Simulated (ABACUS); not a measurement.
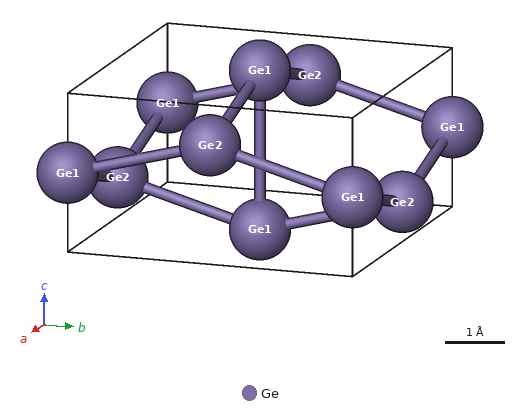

The input geometry (ball-and-stick view of the cell 2 times as large as that of the calculation, set on its symmetry axes, seen slightly off an axis; atoms are numbered from 1 in the order of the input).

Electronic-structure run of Ge (part 1 of 2)

- system: Ge (I4₁/amd, 2 atoms in the cell)
- method: Kohn-Sham DFT of a periodic cell, BP86, GBRV ultrasoft 1.5 PBE, no spin polarisation (ABACUS 3.10.1)

The structure derives from a Materials Project entry.

Input file
```
INPUT_PARAMETERS
suffix              Ge
calculation         scf
basis_type          pw
pseudo_dir          ./
symmetry            1
dft_functional      GGA_X_B88+GGA_C_P86
ecutwfc             40
pseudo_rcut         10
nspin               1
nbands              24
ks_solver           dav
smearing_method     fd
smearing_sigma      0.00367493
scf_thr             1e-08
scf_nmax            100
mixing_type         broyden
mixing_beta         0.7
cal_force           1
cal_stress          1
ecutrho             320
out_chg             1
kpar                4
```

File STRU
```
ATOMIC_SPECIES
Ge 72.6300 ge_pbe_v1.4.uspp.F.UPF

LATTICE_CONSTANT
1.8897261246

LATTICE_VECTORS
-2.5744897190 2.5744897190 1.3974126432
2.5744897190 -2.5744897190 1.3974126432
2.5744897190 2.5744897190 -1.3974126432

ATOMIC_POSITIONS
Direct

Ge
0.0
2
0.5000000000 0.5000000000 0.0000000000 1 1 1
0.2500000000 0.7500000000 0.5000000000 1 1 1
```

File KPT
```
K_POINTS
0
Gamma
9 9 9 0 0 0
```

Launched with:
```bash
OMP_NUM_THREADS=1 mpirun -np 4 abacus > log
```

Output
```
ABACUS v3.10.1

               Atomic-orbital Based Ab-initio Computation at UStc

 ------------------------------------------------------------------------------------

 READING GENERAL INFORMATION
                           global_out_dir = OUT.Ge/
                           global_in_card = INPUT
                               pseudo_dir = ./
                              orbital_dir =
                                    DSIZE = 4
                                    GSIZE = 1

 READING UNITCELL INFORMATION
                                    ntype = 1
                  lattice constant (Bohr) = 1.88973
              lattice constant (Angstrom) = 1

 READING ATOM TYPE 1
                               atom label = Ge
                      L=0, number of zeta = 1
                      L=1, number of zeta = 1
                      L=2, number of zeta = 1
             number of atom for this type = 2

                        TOTAL ATOM NUMBER = 2
DIRECT COORDINATES
    atom                   x                   y                   z     mag                  vx                  vy                  vz
taud_Ge1            0.5000000000        0.5000000000        0.0000000000  0.0000        0.0000000000        0.0000000000        0.0000000000
taud_Ge2            0.2500000000        0.7500000000        0.5000000000  0.0000        0.0000000000        0.0000000000        0.0000000000

                          Volume (Bohr^3) = 250.014
                             Volume (A^3) = 37.0481

 Lattice vectors: (Cartesian coordinate: in unit of a_0)
             -2.57449            +2.57449            +1.39741
             +2.57449            -2.57449            +1.39741
             +2.57449            +2.57449            -1.39741
 Reciprocal vectors: (Cartesian coordinate: in unit of 2 pi/a_0)
                   +0           +0.194213           +0.357804
            +0.194213                  +0           +0.357804
            +0.194213           +0.194213                  +0
 The esolver type has been set to : ksdft_pw

                PAO radial cut off (Bohr) = 10

 Read in pseudopotential file is ge_pbe_v1.4.uspp.F.UPF
                     pseudopotential type = US
          exchange-correlation functional = PBE
                 nonlocal core correction = 1
                        valence electrons = 14
                                     lmax = 2
                           number of zeta = 3
                     number of projectors = 6
                           L of projector = 0
                           L of projector = 0
                           L of projector = 1
                           L of projector = 1
                           L of projector = 2
                           L of projector = 2
 XC functional updated to : GGA_X_B88+GGA_C_P86
          exchange-correlation functional = GGA_X_B88+GGA_C_P86
     initial pseudo atomic orbital number = 18

 SETUP THE ELECTRONS NUMBER
            electron number of element Ge = 14
      total electron number of element Ge = 28
            AUTOSET number of electrons:  = 28
                           occupied bands = 14
                                   NBANDS = 24
                                   NLOCAL = 18

%%%%%%%%%%%%%%%%%%%%%%%%%%%%%%%%%%%%%%%%%%%%%%%%%%%%%%%%%%%%%%%%%%%%%%%%%%%%%%%%%%%%%%%%%%%%%%%%%%%%%%%%%%
 Warning: the number of valence electrons in pseudopotential > 4 for Ge: [Ar] 3d10 4s2 4p2
 Pseudopotentials with additional electrons can yield (more) accurate outcomes, but may be less efficient.
 If you're confident that your chosen pseudopotential is appropriate, you can safely ignore this warning.
%%%%%%%%%%%%%%%%%%%%%%%%%%%%%%%%%%%%%%%%%%%%%%%%%%%%%%%%%%%%%%%%%%%%%%%%%%%%%%%%%%%%%%%%%%%%%%%%%%%%%%%%%%

 SETUP THE PLANE WAVE BASIS
 energy cutoff for charge/potential (unit:Ry) = 160
            fft grid for charge/potential = [ 30, 30, 30 ]
                        fft grid division = [ 1, 1, 1 ]
        big fft grid for charge/potential = [ 45, 45, 45 ]
                                     nbxx = 91125
                                     nrxx = 27000

 SETUP PLANE WAVES FOR CHARGE/POTENTIAL
                    number of plane waves = 8571
                         number of sticks = 457

 PARALLEL PW FOR CHARGE/POTENTIAL
     PROC   COLUMNS(POT)             PW
        1            457           8571
 --------------- sum -------------------
        1            457           8571
                            number of |g| = 556
                                  max |g| = 14.468
                                  min |g| = 0

 energy cutoff for dense charge/potential (unit:Ry) = 320
      fft grid for dense charge/potential = [ 45, 45, 45 ]
                                     nrxx = 91125

 SETUP PLANE WAVES FOR dense CHARGE/POTENTIAL
                    number of plane waves = 24087
                         number of sticks = 917

 PARALLEL PW FOR dense CHARGE/POTENTIAL
     PROC   COLUMNS(POT)             PW
        1            917          24087
 --------------- sum -------------------
        1            917          24087
                            number of |g| = 1414
                                  max |g| = 28.9422
                                  min |g| = 0

----------- Double Check Mixing Parameters Begin ------------
mixing_type: broyden
mixing_beta: 0.7
mixing_gg0: 1
mixing_gg0_min: 0.1
mixing_ndim: 8
----------- Double Check Mixing Parameters End ------------

 LATTICE VECTORS: (CARTESIAN COORDINATE: IN UNIT OF A0)
             -2.57449            +2.57449            +1.39741
             +2.57449            -2.57449            +1.39741
             +2.57449            +2.57449            -1.39741
                       right hand lattice = 1
                                   NORM_A = 3.89984
                                   NORM_B = 3.89984
                                   NORM_C = 3.89984
                           ALPHA (DEGREE) = 97.377
                           BETA  (DEGREE) = 97.377
                           GAMMA (DEGREE) = 138.005

 The lattice vectors have been changed (STRU_SIMPLE.cif)

(for optimal symmetric configuration:)
                             BRAVAIS TYPE = 6
                     BRAVAIS LATTICE NAME = 06. Tetrogonal I (body-centered)
                                    ibrav = 6
                                    IBRAV = 6
                                  BRAVAIS = BODY CENTERED TETROGONAL CELL
                       LATTICE CONSTANT A = 5.14898
                                C/A RATIO = 0.542792
Original cell was already a primitive cell.
                        ROTATION MATRICES = 16
              PURE POINT GROUP OPERATIONS = 8
                   SPACE GROUP OPERATIONS = 16
                                       C2 = 3
                                       C3 = 0
                                       C4 = 0
                                       C6 = 0
                                       S1 = 2
                                       S3 = 0
                                       S4 = 2
                                       S6 = 0
                              POINT GROUP = D_2d
               POINT GROUP IN SPACE GROUP = D_4h

 SETUP K-POINTS
                                    nspin = 1
                   Input type of k points = Monkhorst-Pack(Gamma)
                                   nkstot = 729
                       right hand lattice = 1
(for reciprocal lattice: )
                             BRAVAIS TYPE = 6
                     BRAVAIS LATTICE NAME = 06. Tetrogonal I (body-centered)
                                    ibrav = 6
                       right hand lattice = 1
(for k-lattice: )
                             BRAVAIS TYPE = 6
                     BRAVAIS LATTICE NAME = 06. Tetrogonal I (body-centered)
                                    ibrav = 6
                       right hand lattice = 1
                        ROTATION MATRICES = 16
                               nkstot_ibz = 75
K-POINTS REDUCTION ACCORDING TO SYMMETRY
     IBZ    DIRECT_X    DIRECT_Y    DIRECT_Z  WEIGHT  ibz2bz
       1  0.00000000  0.00000000  0.00000000  0.0014       0
       2 -0.11111111  0.00000000  0.11111111  0.0110       1
       3 -0.22222222  0.00000000  0.22222222  0.0110       2
       4 -0.33333333  0.00000000  0.33333333  0.0110       3
       5 -0.44444444  0.00000000  0.44444444  0.0110       4
       6  0.11111111  0.11111111 -0.22222222  0.0110      10
       7 -0.11111111 -0.22222222  0.33333333  0.0219      11
       8 -0.11111111 -0.33333333  0.44444444  0.0219      12
       9  0.44444444  0.11111111  0.44444444  0.0219      13
      10 -0.11111111  0.44444444 -0.33333333  0.0219      14
      11 -0.33333333  0.11111111  0.22222222  0.0219      15
      12 -0.22222222  0.11111111  0.11111111  0.0219      16
      13 -0.11111111  0.11111111  0.00000000  0.0055      17
      14 -0.22222222 -0.22222222  0.44444444  0.0110      20
      15  0.33333333  0.22222222  0.44444444  0.0219      21
      16  0.44444444  0.22222222  0.33333333  0.0219      22
      17 -0.22222222  0.44444444 -0.22222222  0.0219      23
      18 -0.22222222  0.33333333 -0.11111111  0.0219      24
      19 -0.22222222  0.22222222  0.00000000  0.0055      25
      20  0.33333333  0.33333333  0.33333333  0.0110      30
      21  0.44444444  0.33333333  0.22222222  0.0219      31
      22 -0.44444444  0.33333333  0.11111111  0.0219      32
      23 -0.33333333  0.33333333  0.00000000  0.0055      33
      24  0.44444444  0.44444444  0.11111111  0.0110      40
      25 -0.44444444  0.44444444  0.00000000  0.0055      41
      26 -0.11111111 -0.11111111  0.33333333  0.0110      91
      27 -0.11111111 -0.22222222  0.44444444  0.0219      92
      28  0.44444444  0.11111111  0.33333333  0.0219      93
      29 -0.11111111  0.11111111  0.11111111  0.0055      98
      30  0.22222222  0.22222222  0.44444444  0.0110     101
[... 45 further k points ...]

                               nkstot now = 75
[... K-POINTS DIRECT COORDINATES: 75 rows ...]

           k-point number in this process = 19
       minimum distributed K point number = 18
[... stars of the k points ...]

[... K-POINTS CARTESIAN COORDINATES: 19 rows ...]

[... K-POINTS DIRECT COORDINATES: 19 rows ...]

 SETUP PLANE WAVES FOR WAVE FUNCTIONS
     energy cutoff for wavefunc (unit:Ry) = 40
              fft grid for wave functions = [ 30, 30, 30 ]
                    number of plane waves = 1675
                         number of sticks = 159

 PARALLEL PW FOR WAVE FUNCTIONS
     PROC   COLUMNS(POT)             PW
        1            159           1675
 --------------- sum -------------------
        1            159           1675

 SETUP NONLOCAL PSEUDOPOTENTIALS IN PLANE WAVE BASIS
 Ge non-local projectors:
 projector 1 L=0
 projector 2 L=0
 projector 3 L=1
 projector 4 L=1
 projector 5 L=2
 projector 6 L=2
      TOTAL NUMBER OF NONLOCAL PROJECTORS = 36

 Init Non-Local PseudoPotential table :
 Init Non-Local-Pseudopotential done.

                                     npwx = 1109

 Make real space PAO into reciprocal space.
       max mesh points in Pseudopotential = 695
     dq(describe PAO in reciprocal space) = 0.01
                                    max q = 763

 number of pseudo atomic orbitals for Ge is 3
WARNING: norm of atomic wavefunction # 3 of atomic type Ge is 0.999782, renormalized

 -------------------------------------------
 SELF-CONSISTENT
 -------------------------------------------
                                 init_chg = atomic

 PW ALGORITHM --------------- ION=   1  ELEC=   1--------------------------------

 Notice: Threshold on eigenvalues was too large.
 hsover_error=0.28 > DRHO=0.00737545
 Origin diag ethr = 0.01
 New diag ethr = 2.63409e-05

 Density error is 0.00747610696251
                          Error Threshold = 2.63408989887e-05
----------------------------------------------------------
     Energy           Rydberg                 eV
----------------------------------------------------------
 E_KohnSham     -427.8384954764      -5821.0413622265
 E_Harris       -428.8173575226      -5834.3594636112
 E_Fermi        0.8094037917         11.0125035494
----------------------------------------------------------

 PW ALGORITHM --------------- ION=   1  ELEC=   2--------------------------------

 Density error is 0.00076368170001
                          Error Threshold = 2.6700382009e-05
----------------------------------------------------------
     Energy           Rydberg                 eV
```
